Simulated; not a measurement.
## Co: a changed input and its effect

System: Co (P6₃/mmc, 8 atoms in the cell).
Method of run 1: DFT PBE, scalar-relativistic, plane waves, PAW, spin-polarised.

The structure derives from a Materials Project entry. Text and figures count atoms from 1; the logs count them from 0 in places.

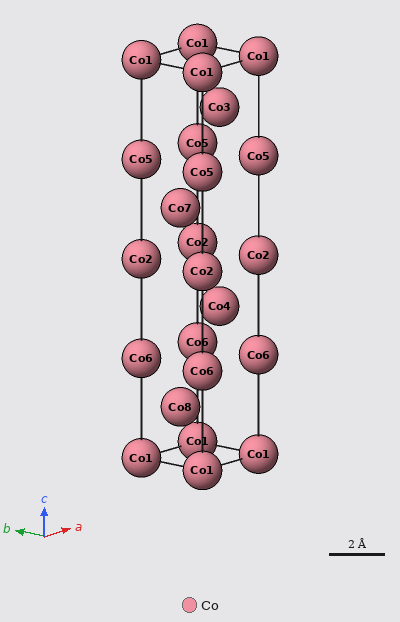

Figure 1. The structure as given in the input (spheres-only view of the reduced cell, seen at an oblique angle; atoms are numbered from 1 in the order of the input).

**Input, run 1**
```yaml
crystal:
  lattice:
    - [-1.2457975353, -2.1577846272, 0.0]
    - [1.2457975354, -2.1577846271, 0.0]
    - [0.0, 0.0, 16.1866352861]
  atoms:
    - { symbol: Co, position: [1.0, 1.0, 0.0], spin: 1.86 }
    - { symbol: Co, position: [1.0, 1.0, 0.5], spin: 1.86 }
    - { symbol: Co, position: [0.6666666667, 0.6666666667, 0.125], spin: 1.88 }
    - { symbol: Co, position: [0.6666666667, 0.6666666667, 0.625], spin: 1.88 }
    - { symbol: Co, position: [1.0, 1.0, 0.25], spin: 1.86 }
    - { symbol: Co, position: [1.0, 1.0, 0.75], spin: 1.86 }
    - { symbol: Co, position: [0.3333333333, 0.3333333333, 0.375], spin: 1.88 }
    - { symbol: Co, position: [0.3333333333, 0.3333333333, 0.875], spin: 1.88 }
basis:
  ecutwfc: 420
kpoints:
  mp_grid: { grid: [21, 21, 3] }
hamiltonian:
  xc: pbe
scf:
  occupations: { method: gaussian, width: 0.15 }
output:
  forces: true
  stress: true
  eigenvalues: true
  populations: true
  write_density: true
  write_potential: true
  elf: true
  volumetric_format: npy
magnetization:
  spin_polarized: true
```

Launched with:
```bash
dft run input.yaml --threads 2 --pin off --max-ram 5120MiB --backend cpu --events-out ev --progress --plain --runs-dir out
```

Hardware: 2 threads of Intel Xeon @ 2.50GHz (Skylake/Cascade Lake), 32 GiB of memory available, shared host.

**Output, shortened to warnings, some set-up lines, iterations and results (run 1)**
```
Basis set: ecut = 420 eV, 1645 PW (Γ), exchange–correlation on 36×36×240 points (8 copies of the dense FFT grid, shifted against one another)
Symmetry: 48 space group operations
k-points: 96 of 1323
Initial density: superposition of atomic densities (chi_scale 0.1, normalization cell)
[...]
SCF iter   1: F=—  HF=-41006.661124 eV  |F-HF|=—  |Δ(HF+E_count)|=         —  Δρ=9.45e-2 (↑3.98e-2 ↓9.45e-2)  dr2=8.97e0  dr2_m=6.56e-1  M=13.900 μB ∫|m|=14.447 μB  β_m=0.30  …
SCF iter   2: F=—  HF=-41003.935410 eV  |F-HF|=—  |Δ(HF+E_count)|=    2.73e0  Δρ=4.03e-2 (↑1.60e-2 ↓4.03e-2)  dr2=6.13e-1  dr2_m=5.65e-1  M=13.971 μB ∫|m|=14.685 μB  β_m=0.36 …
SCF iter   3: F=—  HF=-41006.341354 eV  |F-HF|=—  |Δ(HF+E_count)|=    2.41e0  Δρ=2.00e-2 (↑2.00e-2 ↓1.06e-2)  dr2=5.79e-2  dr2_m=1.60e-1  M=13.727 μB ∫|m|=14.638 μB  β_m=0.56 …
SCF iter   4: F=—  HF=-41008.598753 eV  |F-HF|=—  |Δ(HF+E_count)|=    2.26e0  Δρ=1.50e-2 (↑1.50e-2 ↓9.79e-3)  dr2=2.77e-1  dr2_m=1.16e-2  M=13.391 μB ∫|m|=14.498 μB  β_m=0.78 …
SCF iter   5: F=—  HF=-41009.194998 eV  |F-HF|=—  |Δ(HF+E_count)|=   5.96e-1  Δρ=4.55e-3 (↑4.55e-3 ↓3.07e-3)  dr2=3.36e-2  dr2_m=1.23e-3  M=13.174 μB ∫|m|=14.389 μB  β_m=0.84 …
[... 5 lines ...]
SCF iter  11: F=—  HF=-41009.218602 eV  |F-HF|=—  |Δ(HF+E_count)|=   3.17e-9  Δρ=2.93e-5 (↑2.08e-5 ↓2.93e-5)  dr2=9.78e-7  dr2_m=9.43e-8  M=13.122 μB ∫|m|=14.386 μB  β_m=0.80 …
SCF iter  12: F=—  HF=-41009.218602 eV  |F-HF|=—  |Δ(HF+E_count)|=   1.05e-7  Δρ=1.26e-5 (↑1.86e-6 ↓1.26e-5)  dr2=9.81e-8  dr2_m=2.77e-8  M=13.122 μB ∫|m|=14.386 μB  β_m=0.90 …
SCF iter  13: F=—  HF=-41009.218602 eV  |F-HF|=—  |Δ(HF+E_count)|=   1.59e-8  Δρ=7.69e-6 (↑4.28e-6 ↓7.69e-6)  dr2=6.74e-8  dr2_m=4.84e-9  M=13.122 μB ∫|m|=14.386 μB  β_m=0.89 …
SCF iter  14: F=-41009.218602 eV  HF=-41009.218602 eV  |F-HF|=4.37e-10  |Δ(HF+E_count)|=   3.07e-9  Δρ=7.86e-7 (↑4.03e-7 ↓7.86e-7)  dr2=5.92e-10  dr2_m=7.30e-11  M=13.122 μB …
SCF 1 converged in 14 iterations: F = -41009.218602 eV  dr2 = 5.92e-10
SCF converged after 14 iterations
Magnetization: 13.1221 μB (74.5611 up, 61.4389 down)
Absolute magnetization: 14.3899 μB (∫|ρ↑−ρ↓|, with the PAW one-centre terms)
Spin contamination: 0.2222 ħ² per cell (⟨S²⟩ above its minimum at these occupations)
Per-site moments (μB) at R_I (Å): [(1.7036317960904503, 1.0240648409800932), (1.7036317960904501, 1.0240648409800932), (1.7219246429958994, 1.0240648409800932), (1.721924642995899, 1.0240648409800932), (1.7036317960904501, 1.0240648409800932), (1.7036317960904501, 1.0240648409800932), …
Free energy (F): -41009.218602 eV
Harris-Foulkes:  -41009.218602 eV  (|F-HF|=4.37e-10)
Internal energy: -41009.136111 eV  (E = F + TS)
E sigma→0 (E₀):  -41009.177357 eV
Entropy (-TS):   -0.082491 eV (-10.311 meV/atom)
Fermi energy:    18.706413 eV
--- Per-component energies (eV) ---
  E_band       = -1959.494177
  E_kinetic    = 3628.245672
  E_local      = -22686.757753  (includes V_loc(G=0)·N_el)
  E_nonlocal   = 3632.764570
  E_hartree    = 9507.504464
  E_xc         = -1271.941777
  E_vxc        = -1641.349916  (∫ρ·V_xc dr)
  E_paw        = -12120.889017  (= ΣΔE_a)
  E_vpaw       = -3907.401687  (= ΣTr[D̂ρ^β])
  E_aug_tail   = 0.000679  (compensation charges beyond the density's cutoff)
  E_ewald      = -21698.062949
  E_smearing   = -0.082491  (= −TS)
  E_closure    = -0.000000  (closes the sum)
  Σ components = -41009.218602   (vs F -41009.218602, Δ=0.00e0)
--- Forces (eV/Å), atoms counted from 1 ---
  atom   1  Co     0.00000000    -0.00000000     0.00000000
  atom   2  Co     0.00000000     0.00000000     0.00000000
  atom   3  Co     0.00000000     0.00000000     0.00000000
  atom   4  Co    -0.00000000     0.00000000     0.00000000
  atom   5  Co     0.00000000    -0.00000000     0.00000000
  atom   6  Co     0.00000000     0.00000000    -0.00000000
  atom   7  Co     0.00000000    -0.00000000    -0.00000000
  atom   8  Co     0.00000000    -0.00000000    -0.00000000
  max |Σ_I F_I| component: 4.05e-18 eV/Å
--- Stress (GPa, compression-positive) ---
        0.409262      -0.000000       0.000000
       -0.000000       0.409262      -0.000000
        0.000000      -0.000000       0.041154
  P = ⅓ Tr σ = 0.2866 GPa (2.866 kbar)
--- Löwdin populations: 8 sites ---
  site symbol       q [e]    m [muB]
     0     Co     16.7805     1.6974
     1     Co     16.7805     1.6974
     2     Co     16.7756     1.7121
     3     Co     16.7756     1.7121
     4     Co     16.7805     1.6974
     5     Co     16.7805     1.6974
     6     Co     16.7756     1.7121
     7     Co     16.7756     1.7121
  spilling = 0.013054 (of n_electrons = 136.000000)
```

For run 2 the input was changed thus:
```diff
+  pseudopotentials: { kind: nc, accuracy: standard }
+  mixing: { algorithm: broyden, beta: 0.05, ndim: 2 }
-  populations: true
-  write_density: true
-  write_potential: true
-  elf: true
-  volumetric_format: npy
```

What does this change do to the results?

The total energies belong to different models, so their difference says nothing on which is more stable or more accurate. The net moment of the cell goes from 13.12 to 14.04 μB. The pressure goes from 0.29 to −50.28 GPa. The SCF takes 43 iterations against 14.

**Output, shortened to warnings, some set-up lines, iterations and results (run 2)**
```
Warning: basis.ecutwfc = 420 eV is below the records' recommended 1306.14654 eV, and the density's cutoff is lower with it unless basis.ecutrho_ratio is high enough to keep the records' density cutoff: compare with a run at a higher cutoff
Basis set: ecut = 420 eV, 1645 PW (Γ), exchange–correlation on 36×36×240 points (8 copies of the dense FFT grid, shifted against one another)
Symmetry: 48 space group operations
k-points: 96 of 1323
Initial density: superposition of atomic densities (chi_scale 0.1, normalization cell)
[...]
SCF iter   1: F=—  HF=-32619.683425 eV  |F-HF|=—  |Δ(HF+E_count)|=         —  Δρ=7.82e-1 (↑7.82e-1 ↓4.47e-1)  dr2=5.95e2  dr2_m=2.50e1  M=6.371 μB ∫|m|=6.436 μB  β_m=0.05  …
SCF iter   2: F=—  HF=-32587.825953 eV  |F-HF|=—  |Δ(HF+E_count)|=    3.19e1  Δρ=7.36e-1 (↑7.36e-1 ↓4.21e-1)  dr2=5.20e2  dr2_m=2.19e1  M=6.652 μB ∫|m|=6.728 μB  β_m=0.05  …
SCF iter   3: F=—  HF=-32369.588223 eV  |F-HF|=—  |Δ(HF+E_count)|=    2.18e2  Δρ=2.25e-1 (↑2.25e-1 ↓9.63e-2)  dr2=1.34e1  dr2_m=8.10e0  M=11.986 μB ∫|m|=12.074 μB  β_m=0.05  …
SCF iter   4: F=—  HF=-32383.915054 eV  |F-HF|=—  |Δ(HF+E_count)|=    1.43e1  Δρ=2.39e-1 (↑2.39e-1 ↓1.97e-1)  dr2=6.30e1  dr2_m=6.79e0  M=11.619 μB ∫|m|=11.703 μB  β_m=0.05  …
SCF iter   5: F=—  HF=-32366.617104 eV  |F-HF|=—  |Δ(HF+E_count)|=    1.73e1  Δρ=1.41e-1 (↑1.41e-1 ↓6.20e-2)  dr2=3.43e0  dr2_m=6.10e0  M=11.934 μB ∫|m|=12.033 μB  β_m=0.05  …
[... 34 lines ...]
SCF iter  40: F=—  HF=-32367.099031 eV  |F-HF|=—  |Δ(HF+E_count)|=   8.63e-9  Δρ=9.13e-6 (↑8.10e-6 ↓9.13e-6)  dr2=1.55e-7  dr2_m=1.52e-8  M=14.044 μB ∫|m|=14.632 μB  β_m=0.20 …
SCF iter  41: F=—  HF=-32367.099031 eV  |F-HF|=—  |Δ(HF+E_count)|=   3.40e-9  Δρ=9.05e-6 (↑7.54e-6 ↓9.05e-6)  dr2=1.25e-7  dr2_m=6.39e-9  M=14.044 μB ∫|m|=14.632 μB  β_m=0.20 …
SCF iter  42: F=—  HF=-32367.099031 eV  |F-HF|=—  |Δ(HF+E_count)|=   1.43e-9  Δρ=8.46e-6 (↑7.63e-6 ↓8.46e-6)  dr2=1.14e-7  dr2_m=1.64e-9  M=14.044 μB ∫|m|=14.632 μB  β_m=0.20 …
SCF iter  43: F=-32367.099031 eV  HF=-32367.099031 eV  |F-HF|=3.26e-8  |Δ(HF+E_count)|=   7.08e-9  Δρ=8.56e-6 (↑8.56e-6 ↓7.50e-6)  dr2=8.24e-8  dr2_m=5.91e-9  M=14.043 μB …
SCF 1 converged in 43 iterations: F = -32367.099031 eV  dr2 = 8.24e-8
this state was not tested for a lower state beside it, because the mixer in use, unlike msr1, does not test its closes by its own steps (another_mixer; see scf.mixing.algorithm and scf.lower_state_search)
SCF converged after 43 iterations
Magnetization: 14.0435 μB (75.0217 up, 60.9783 down)
Absolute magnetization: 14.6320 μB (∫|ρ↑−ρ↓|)
Spin contamination: 0.1791 ħ² per cell (⟨S²⟩ above its minimum at these occupations)
Per-site moments (μB) at R_I (Å): [(1.7818991597859348, 1.0240648409800932), (1.781899159785934, 1.0240648409800932), (1.7761814019183004, 1.0240648409800932), (1.7761814019183002, 1.0240648409800932), (1.7818991597859337, 1.0240648409800932), (1.7818991597859337, 1.0240648409800932), …
Free energy (F): -32367.099031 eV
Harris-Foulkes:  -32367.099031 eV  (|F-HF|=3.26e-8)
Internal energy: -32367.017540 eV  (E = F + TS)
E sigma→0 (E₀):  -32367.058285 eV
Entropy (-TS):   -0.081491 eV (-10.186 meV/atom)
Fermi energy:    20.915182 eV
--- Per-component energies (eV) ---
  E_band       = -2620.038643
  E_kinetic    = 12396.531565
  E_local      = -21211.502794  (includes V_loc(G=0)·N_el)
  E_nonlocal   = -2581.285079
  E_hartree    = 6499.448026
  E_xc         = -5772.146310
  E_vxc        = -4222.690213  (∫ρ·V_xc dr)
  E_ewald      = -21698.062949
  E_smearing   = -0.081491  (= −TS)
  E_closure    = -0.000000  (closes the sum)
  Σ components = -32367.099031   (vs F -32367.099031, Δ=0.00e0)
--- Forces (eV/Å), atoms counted from 1 ---
  atom   1  Co     0.00000000    -0.00000000    -0.00000000
  atom   2  Co     0.00000000    -0.00000000    -0.00000000
  atom   3  Co    -0.00000000    -0.00000000    -0.00000000
  atom   4  Co    -0.00000000    -0.00000000    -0.00000000
  atom   5  Co     0.00000000    -0.00000000     0.00000000
  atom   6  Co     0.00000000    -0.00000000     0.00000000
  atom   7  Co     0.00000000     0.00000000     0.00000000
  atom   8  Co     0.00000000     0.00000000     0.00000000
  max |Σ_I F_I| component: 4.63e-18 eV/Å
--- Stress (GPa, compression-positive) ---
      -57.447112      -0.000000       0.000000
       -0.000000     -57.447112       0.000000
        0.000000       0.000000     -35.956263
  P = ⅓ Tr σ = -50.2835 GPa (-502.835 kbar)
```

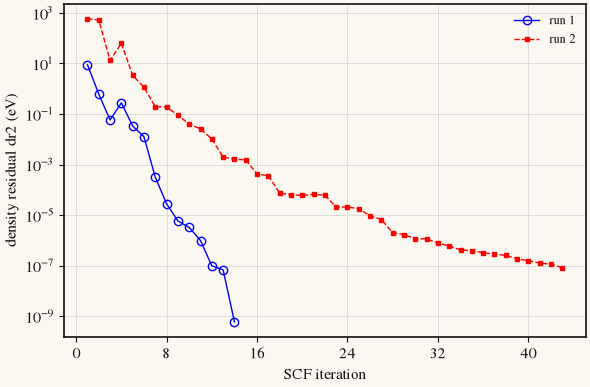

Figure 2. Convergence of the two runs: density residual dr2 against the SCF iteration. Run 1 takes 14 iterations in all, and run 2 takes 43.

**The two runs side by side**

```tsv
quantity	run 1	run 2
outcome	converged	converged
free energy per atom (eV)	−5126.1523	−4045.8874
energy per atom, smearing taken to zero (eV)	−5126.1472	−4045.8823
gap on the mesh (eV)	0.00	0.00
net moment of the cell (μB)	13.12	14.04
absolute moment of the cell (μB)	14.39	14.63
pressure (GPa)	0.29	−50.28
largest force (eV/Å)	0.000	0.000
SCF iterations	14	43
irreducible k-points	96	96
plane waves at Γ	1645	1645
wall time (shared host)	81 s	1.8 min
```

For run 2: These settings are looser than, or depart from, a standard set-up, so the numbers are not reference values for this system. Warnings: the cutoff is below the recommended one; the state was not tested for a lower one.
